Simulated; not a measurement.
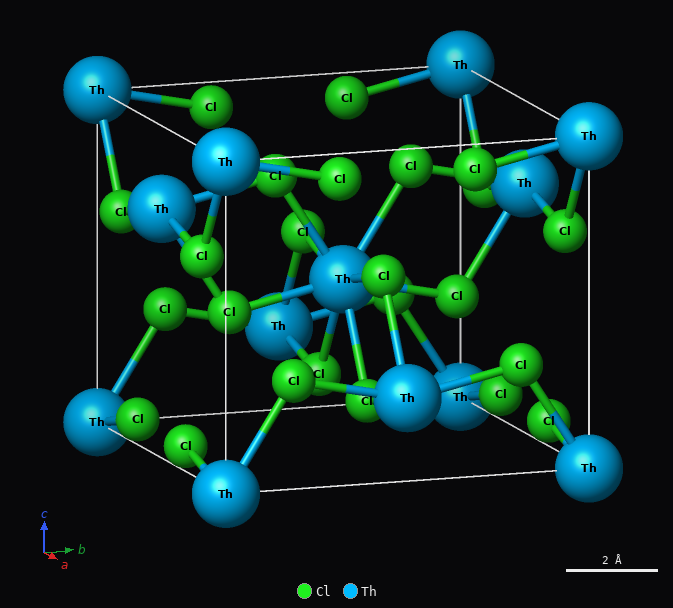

Ball-and-stick representation of a periodic structure, projected slightly off an axis. The frame is the conventional unit cell; atoms at its boundary are shown with their periodic copies. Cell: a = 8.52 Å, b = 8.52 Å, c = 7.49 Å, α = 90.00°, β = 90.00°, γ = 90.00°.

About the cell: it is a structure as deposited in the Crystallography Open Database, scaled to 101.1 % of the listed volume, and it is unrelaxed. It was the input of a calculation with the program.

> Explain the picture.

The solid is ThCl₄. The structure has I4_1/amd (No. 141) symmetry and a body-centred tetragonal lattice. The cell comprises 4 formula units: 4 Th, 16 Cl. Each Cl has two Th in a bent arrangement at about 2.7 to 2.9 Å. Each Th has eight Cl at about 2.7 to 2.9 Å. The bonds build a three-dimensional framework.

Electronic-structure method: DFT, PAW plane waves, r2SCAN. Parameters: plane-wave cutoff 500 eV, k-points about 0.22 Å⁻¹ apart, Fermi-Dirac smearing of 0.023 eV, no spin polarisation.

> What does the calculation say: metal or gapped?

An insulator at this level, with a gap of 4.19 eV on the k-mesh.

> Give the Bader charge of each element.

Th +2.64 e; Cl -0.66 e.

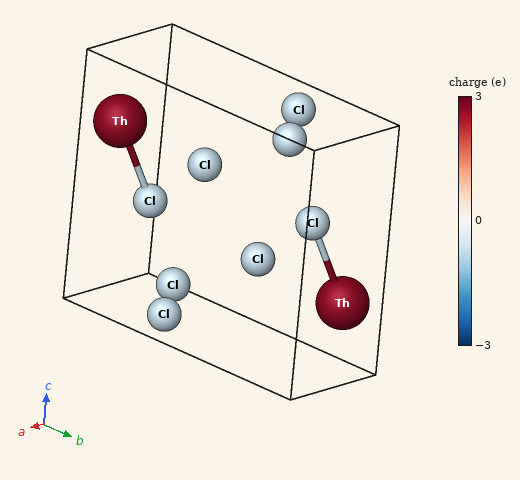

The atoms coloured by those charges. The run's cell of 10 atoms is drawn, so axes and origin can differ from the first picture.

> Is this the optimised geometry for these settings?

No. The largest force is 0.02 eV/Å. The pressure is 0.7 GPa, so the cell would expand.

Timing: the run behind this (10 atoms in its input) took 2.6 min (wall time) on one thread (processor not recorded). The program was a development build.
